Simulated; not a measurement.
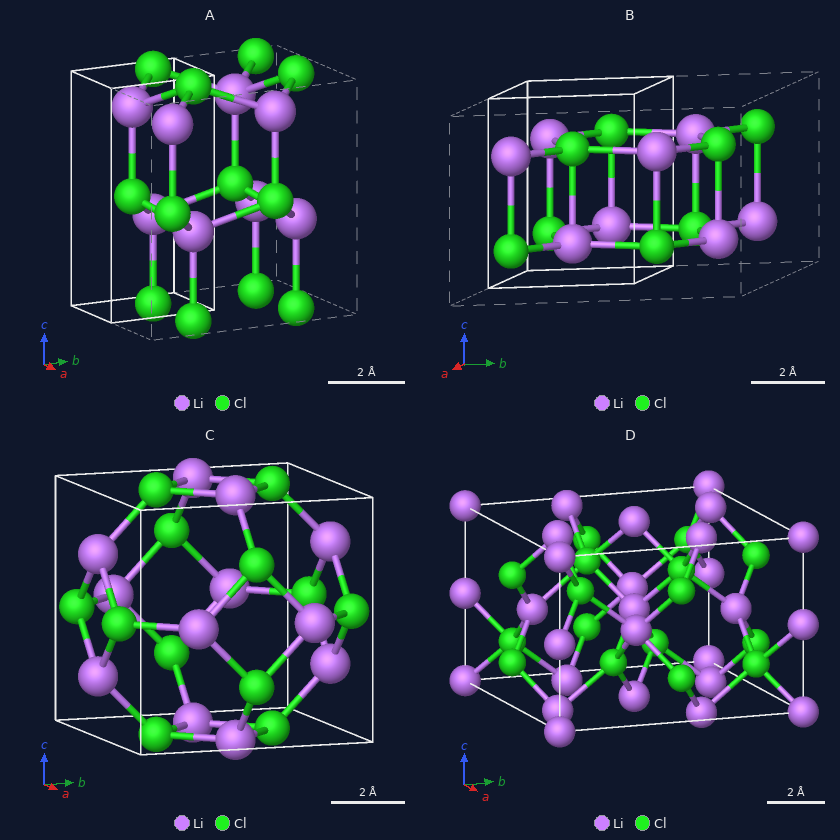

Four structures of LiCl, each relaxed to rest (conventional cells in solid outline, small ones repeated, each panel with its own scale). Method: DFT PBE, scalar-relativistic, plane waves, PAW, without spin polarisation.

Question: Name the structure in each panel.

Answer: A: wurtzite, P6_3mc; B: 4 atoms a cell on a primitive hexagonal lattice, P6_3/mmc; C: 12 atoms a cell on a primitive cubic lattice, Pm-3n; D: 24 atoms a cell on a body-centred tetragonal lattice, I-4c2.

Question: Which of these is lowest in energy, and how far above it do the others lie?

Answer: A, then B (+21 meV/atom), C (+32 meV/atom) and D (+119 meV/atom), energies at zero smearing.

Question: Collect the results in a table.

Answer:
| panel | structure | E − E(lowest) (meV/atom) | volume (Å³/atom) | gap (eV) |
| --- | --- | --- | --- | --- |
| A | P6_3mc | 0 | 21.0 | 5.94 |
| B | P6_3/mmc | 21 | 20.1 | 5.57 |
| C | Pm-3n | 32 | 26.0 | 5.36 |
| D | I-4c2 | 119 | 22.2 | 4.30 |

Some of these may be structure types tried for this composition rather than known phases, and the most stable form need not be among them. Gaps are taken on the k-mesh, the band path or extra points of each run.

Wall time of the runs: PBE cell relaxation (3 runs, 4 to 12 atoms), 5.4 to 98 s each; PBE single point (4 atoms), 36 s. They ran on one thread of AMD EPYC 9R45 (Zen 5) or Arm Neoverse V2 (where recorded). This isn't a like-for-like benchmark. Some hosts were shared with other jobs. The program was a development build.
